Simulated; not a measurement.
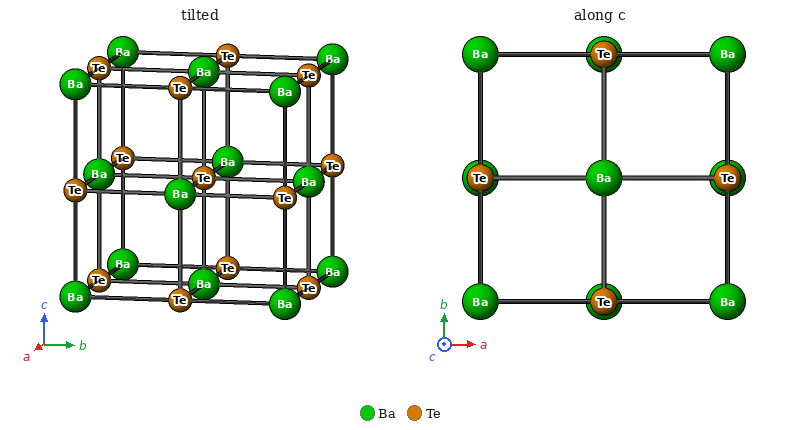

Ball-and-stick representation of a periodic structure, projected slightly off an axis and along the c axis. The conventional unit cell is drawn as a box. Cell: a = 6.76 Å, b = 6.76 Å, c = 6.76 Å, α = 90.00°, β = 90.00°, γ = 90.00°.

Its origin is a structure as deposited in the Crystallography Open Database, scaled to 97.4 % of the listed volume. The atoms were relaxed in a fixed cell with the program, DFT, PAW plane waves, PBE, spin-orbit.

**What structure is drawn here?**

The structure is one of BaTe. Its lattice is face-centred cubic, its space group Fm-3m (No. 225). In terms of structure types, this is rock salt (NaCl type). One cell contains 4 Ba, 4 Te, 8 atoms in all. Each Ba has six Te in an octahedral arrangement at about 3.4 Å. Around each Te lie six Ba in an octahedral arrangement at about 3.4 Å. The bonds build a three-dimensional framework.

Results below were computed with DFT, PAW plane waves, PBE, spin-orbit; the settings were a cutoff energy of 420 eV, k-points about 0.23 Å⁻¹ apart, Fermi-Dirac smearing of 0.019 eV, no moments seeded, so the run stays non-magnetic, spinor wavefunctions.

**Is it conducting or gapped at this level?**

A semiconductor at this level, with a gap of 1.13 eV on the k-mesh.

**What net charge does each kind of atom have (Bader)?**

Ba +1.30 e; Te -1.30 e.

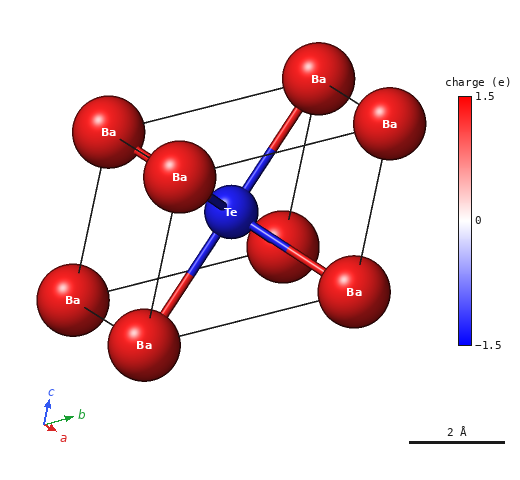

The atoms coloured by those charges. The run's cell of 2 atoms is drawn, so axes and origin can differ from the first picture.

**Is this the optimised geometry for these settings?**

No. All forces vanish to within 0.01 eV/Å. The pressure is 5.0 GPa, so the cell would expand.

Cost: the run behind this (2 atoms in its input) needed 15 s on 2 threads (processor not recorded). Launch command: `dft run input.yaml --threads 2 --pin off --max-ram 2560MiB --backend cpu --events-out ev --progress --plain --runs-dir out`. The program was a development build.
